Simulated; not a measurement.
System: Y, space group Fm-3m (No. 225).

Starting cell:
```xyz
1
Lattice="0.0000 2.4850 2.4850 2.4850 0.0000 2.4850 2.4850 2.4850 0.0000" Properties=species:S:1:pos:R:3 pbc="T T T"
Y     0.0000    0.0000    0.0000
```

Method: deformation of a crystal at fixed volume, lengths along the axis scaled against those across it, fractional coordinates fixed, by plane-wave density functional theory with PAW datasets, free energies less that of the undisturbed cell, pressure positive in compression; scalar-relativistic. Level: PBEsol, no spin polarisation.

wave cutoff 420 eV; k mesh 18×18×18; occupations Gaussian; smearing width 0.15 eV; k shift (0, 0, 0) (mesh steps); start as given; path tetragonal; axis direction (0, 0, 1) (Cartesian unit vector).

What does the calculation give for the energy change and pressure against relative axial ratio? The relative axial ratio takes the values 0.650, 0.707, 0.780, 0.850, 0.920, 0.960, 1.000, 1.050, 1.100, 1.200, 1.300, 1.414, 1.500.

The energy change is 99 meV/atom at relative axial ratio 0.650 and 398 meV/atom at 1.500; the lowest computed point is at relative axial ratio 1.000 (0 meV/atom); the curve passes over a maximum at 0.707 (106 meV/atom) and turns down again towards the edge of the range. The pressure goes from 0.716 GPa at relative axial ratio 0.650 to 1.177 GPa at 1.500, not monotonically, with a low of 0.083 GPa at 1.200.

```
axial ratio relative to the start  energy change (meV/atom)  pressure (GPa)
                            0.650                        99           0.716
                            0.707                       106           0.936
                            0.780                        81           0.555
                            0.850                        41           0.289
                            0.920                        12           0.205
                            0.960                         3           0.195
                            1.000                         0           0.195
                            1.050                         5           0.191
                            1.100                        19           0.176
                            1.200                        72           0.083
                            1.300                       153           0.131
                            1.414                       282           0.623
                            1.500                       398           1.177
```

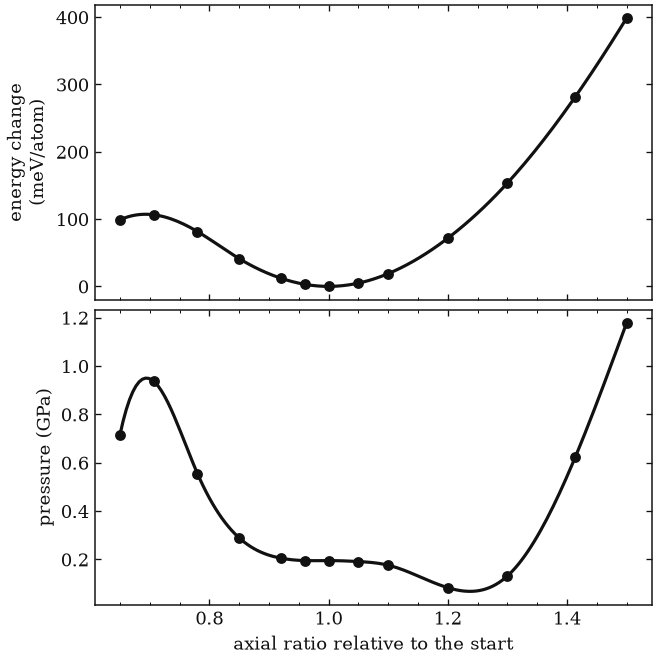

Limits of the calculation: reference crystal is not relaxed.

Run times: 12 of the runs behind this (PBEsol single point) needed 4.3 to 7.7 s of wall time each (median 7.5 s), on one thread of Arm Neoverse V1. Launch command: `dft run input.yaml --threads 1 --pin off --max-ram 2560MiB --backend cpu --events-out ev --progress --plain --runs-dir out`. The hosts were shared, and the program was a development build.
